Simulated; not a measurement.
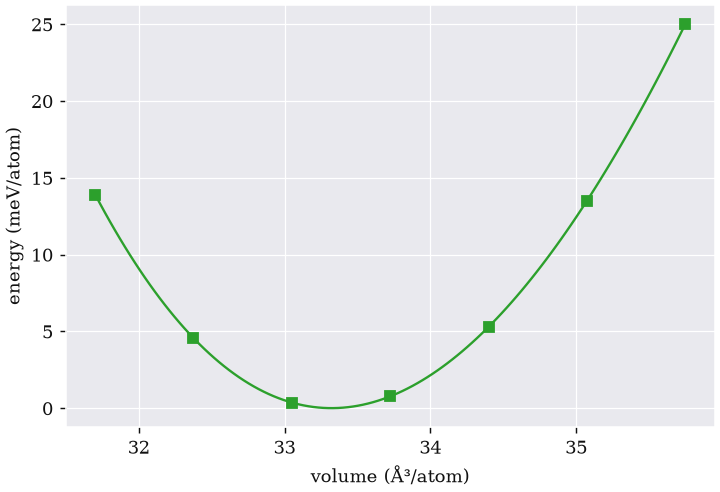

The plot gives the computed energy against volume for BiTe, space group R-3m (No. 166).

Starting cell:
```
Bi Te
1.0
     2.42271    1.39875    3.31729
    -2.42271    1.39875    3.31729
     0.00000   -2.79750    3.31729
Bi Te
1 1
Direct
  0.50000 0.50000 0.50000
  0.00000 0.00000 0.00000
```

Computed with an electronic-structure code: plane-wave DFT, no spin polarisation; energies at scaled volumes of the given cell, shape and fractions fixed, counted from the fit's minimum, third-order Birch-Murnaghan fit. Level: r2SCAN.

- k mesh: 7×7×7
- occupations: Fermi–Dirac
- smearing width: 0.05 eV
- potentials: built-in PAW
- wave cutoff: 500 eV
- density cutoff: 2000 eV

From this curve and the settings, what does the calculation give for the pressure at the same points?

The pressure falls from 2.88 GPa at volume 31.70 Å³/atom to −3.10 GPa at 35.75 Å³/atom, and changes sign near 33.33 Å³/atom.

```csv
volume (Å³/atom),pressure (GPa)
31.70,2.88
32.38,1.59
33.05,0.43
33.72,-0.60
34.40,-1.53
35.07,-2.36
35.75,-3.10
```

Limits of the calculation: spin-orbit coupling left out, heavy elements; the atomic fractions, and in a volume scan the shape, are frozen while scaling, which makes layered, chain and framework solids too stiff.

The r2SCAN equation of state behind this (2 atoms in its input) needed 92 s on 2 threads of Intel Xeon at 2.5 GHz (Skylake/Cascade Lake). The host was shared, so the time is rough. The program was a development build.
